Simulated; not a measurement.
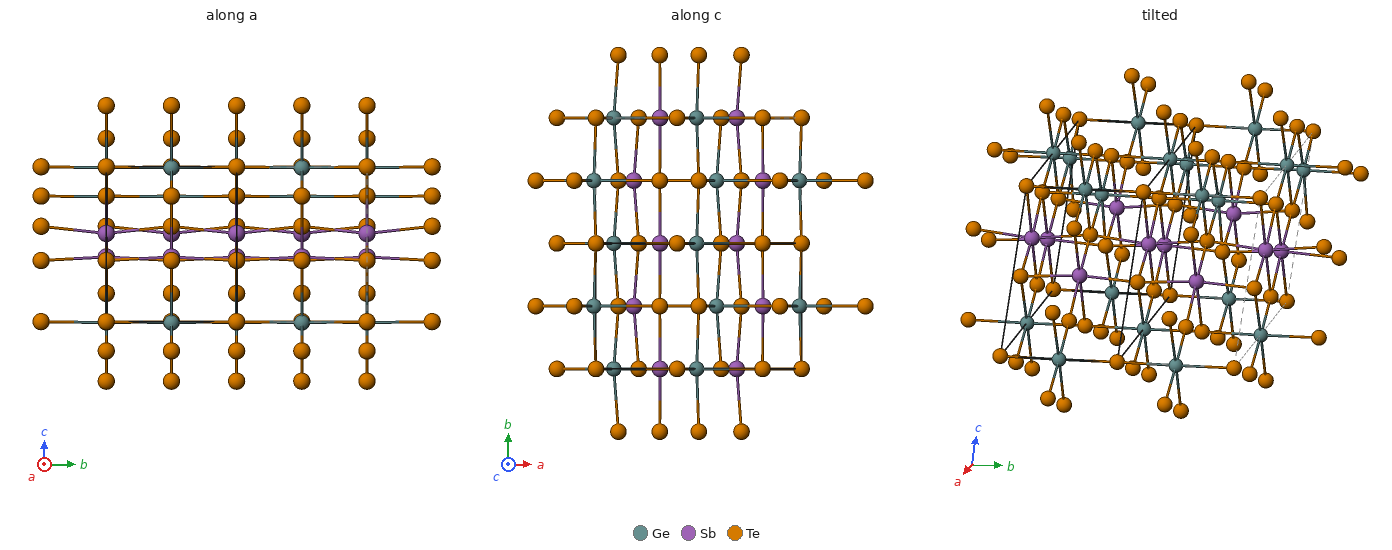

Ball-and-stick drawing of the structure, looking along the a axis, along the c axis and slightly off an axis. The solid box is one conventional unit cell, and 1×2×1 cells are shown. A few atoms beyond the faces are included. Cell: a = 12.916 Å, b = 5.759 Å, c = 9.367 Å, α = 90.00°, β = 133.08°, γ = 90.00°.

The formula is Ge₂Sb₂Te₅. The structure has Cm (No. 8) symmetry and a base-centred monoclinic lattice. Counting shared atoms by their share gives 4 Ge, 4 Sb, 10 Te, or 18 atoms. Each Ge atom is coordinated by six Te in a distorted octahedral arrangement at about 2.7 to 3.2 Å. About every Sb there are six Te in a distorted octahedral arrangement at about 2.9 to 3.2 Å. Counting contacts within bonding distance, the coordination numbers are Te 4 to 5 (mean 4.8). The bonds build a three-dimensional framework.

The structure comes from a structure listed in the Materials Project. Later steps of the study changed the cell or its atoms. It was set up as input for a calculation with the program.

The PBEsol cell relaxation behind this (9 atoms in its input) was stopped at its time limit after 4.3 min of wall time on 2 threads of AMD EPYC 9R45 (Zen 5), with a peak memory of 1.9 GiB. The host was shared, so the time is rough. The program was a development build.
